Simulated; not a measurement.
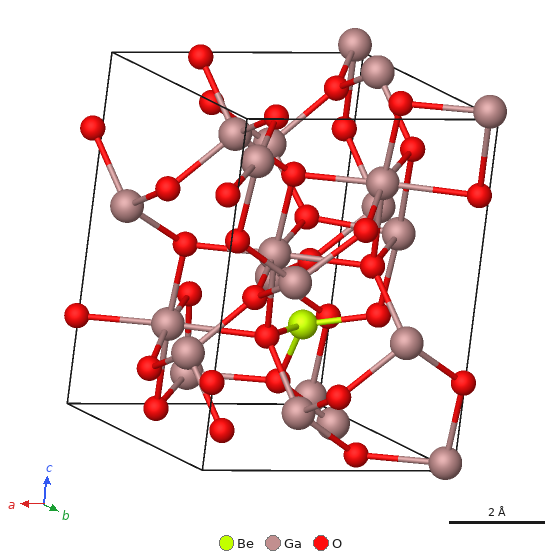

Ball-and-stick representation of a periodic structure, projected from a general direction. The box is the supercell; atoms on or close to its faces, edges and corners are drawn wherever they repeat. The host is Ga₂O₃, in a cell of 40 sites, and the cell is neutral.

Question: Which defect is modelled here, and what are its neighbours?

Answer: Beryllium on a gallium site (a substitutional impurity). It is bonded to three O in a trigonal pyramidal arrangement at about 1.6 to 1.7 Å.

The numbers come from DFT PBEsol, scalar-relativistic, plane waves, PAW, using a kinetic-energy cutoff of 420 eV, k-point mesh 2×2×2, Gaussian smearing of 0.02 eV, collinear spins.

Question: Does a spin moment come with the defect?

Answer: Yes, a net moment of 1.0 μB per cell in this solution.

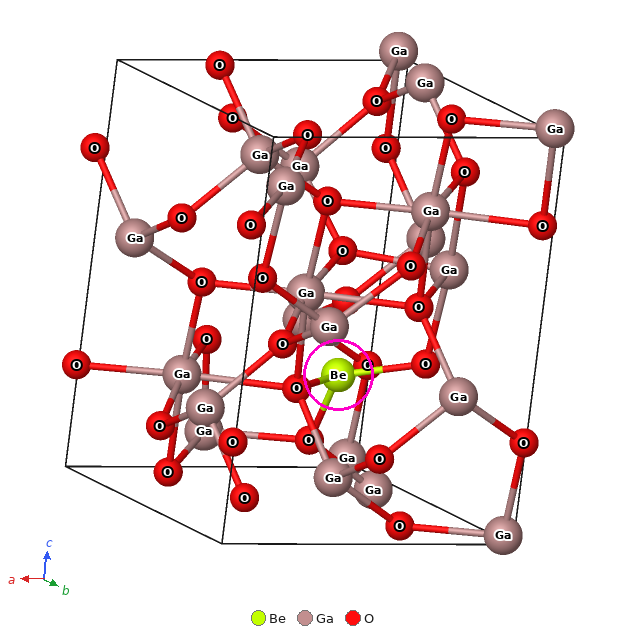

The same cell with a ring at the defect's site.

The atoms were relaxed in the host's cell with DFT PBEsol, scalar-relativistic, plane waves, PAW.

Time and hardware: the PBEsol relaxation behind this (40 atoms in its input) took 6.6 min of wall time on 8 threads of Arm Neoverse V2, with a peak memory of 3.4 GiB. The machine was shared with other jobs. The program was a development build.
